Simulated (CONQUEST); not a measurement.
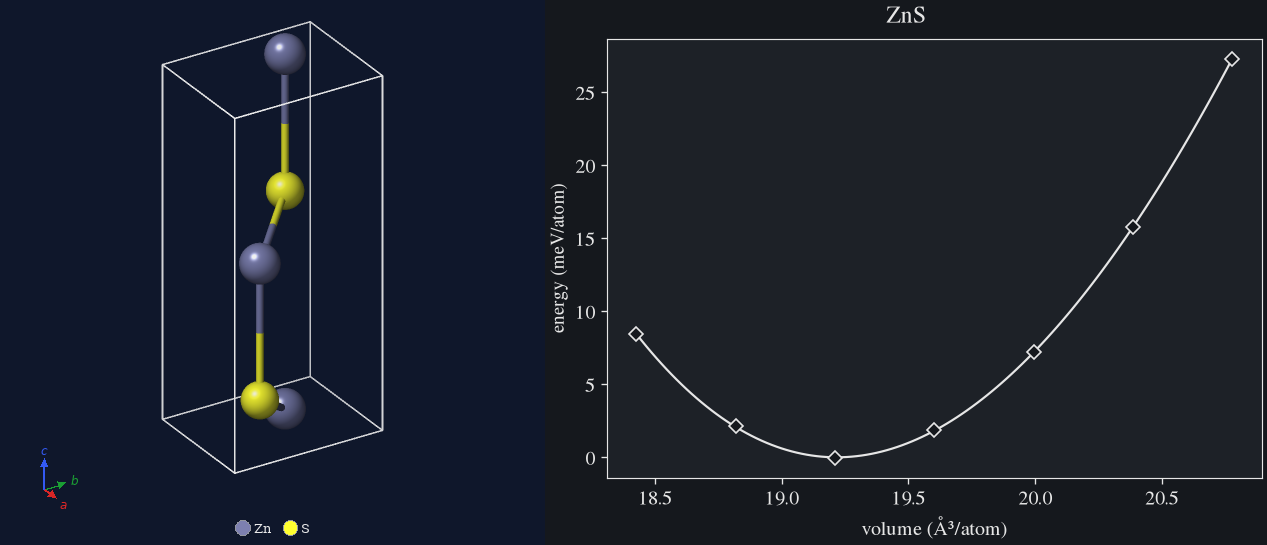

The picture above shows the energy against volume for ZnS, space group P6_3mc (No. 186). The conventional cell is drawn beside the plot.

The given structure:
```cif
data_structure
_symmetry_space_group_name_H-M 'P 1'
_symmetry_Int_Tables_number 1
_cell_length_a 3.8110
_cell_length_b 6.2340
_cell_length_c 6.6008
_cell_angle_alpha 90.000
_cell_angle_beta 90.000
_cell_angle_gamma 90.000
_cell_volume 156.82
loop_
_atom_site_label
_atom_site_type_symbol
_atom_site_fract_x
_atom_site_fract_y
_atom_site_fract_z
_atom_site_occupancy
Zn1 Zn 0.00000 0.50000 0.33333 1
Zn2 Zn 0.50000 0.50000 0.83333 1
Zn3 Zn 0.00000 0.00000 0.66667 1
Zn4 Zn 0.50000 0.00000 0.16667 1
S1 S 0.00000 0.88500 0.33333 1
S2 S 0.50000 0.88500 0.83333 1
S3 S 0.00000 0.38500 0.66667 1
S4 S 0.50000 0.38500 0.16667 1
```

Method: DFT in numerical atomic orbitals with pseudopotentials, no spin polarisation; energies at scaled volumes of the given cell, shape and fractions fixed, counted from the fit's minimum, third-order Birch-Murnaghan fit (CONQUEST 1.3). Level: LDA.

k mesh 7×5×4; occupations Fermi–Dirac; smearing width 0.05 eV; potentials PseudoDojo NC LDA; program settings basis DZP, grid points 36,60,64.

This calculation gives: equilibrium volume 19.22 Å³/atom and bulk modulus 77.9 GPa.

Now Zn is replaced by Cd on all its sites, which gives CdS in the same structure. The second calculation uses k mesh 7×4×4. Predict the effect.

The equilibrium volume rises from 19.22 to 24.25 Å³/atom (+26 %) and the bulk modulus falls from 77.9 to 66.6 GPa (−15 %).

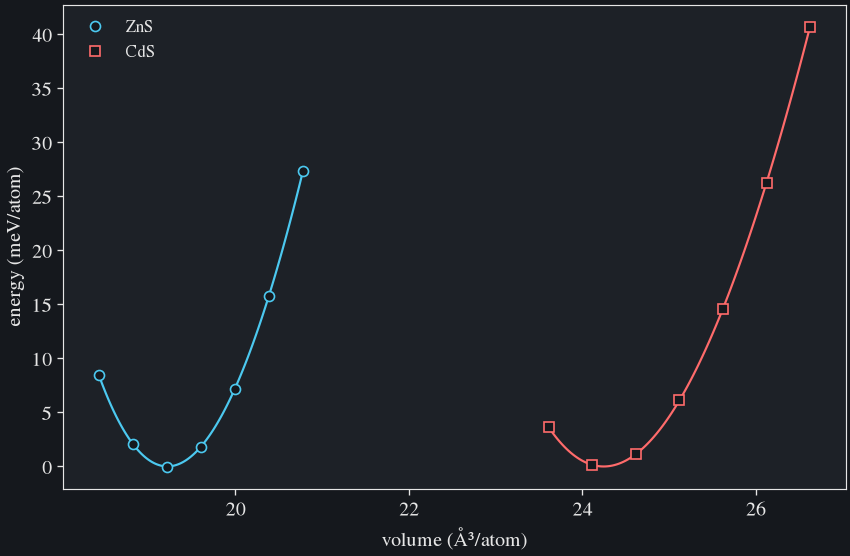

The two results together.

For both, limits of the calculation: the atomic fractions, and in a volume scan the shape, are frozen while scaling, which makes layered, chain and framework solids too stiff.

V0 and the bulk modulus come from third-order Birch–Murnaghan fits.

Run times: of two timed runs behind this (LDA equation of state), the shorter needed 4.8 min of wall time and the longer 7.9 min, on one thread of Intel Xeon Gold 6455B (Sapphire Rapids) or Intel Xeon Platinum 8488C (Sapphire Rapids). The hosts were shared, so the times are rough.
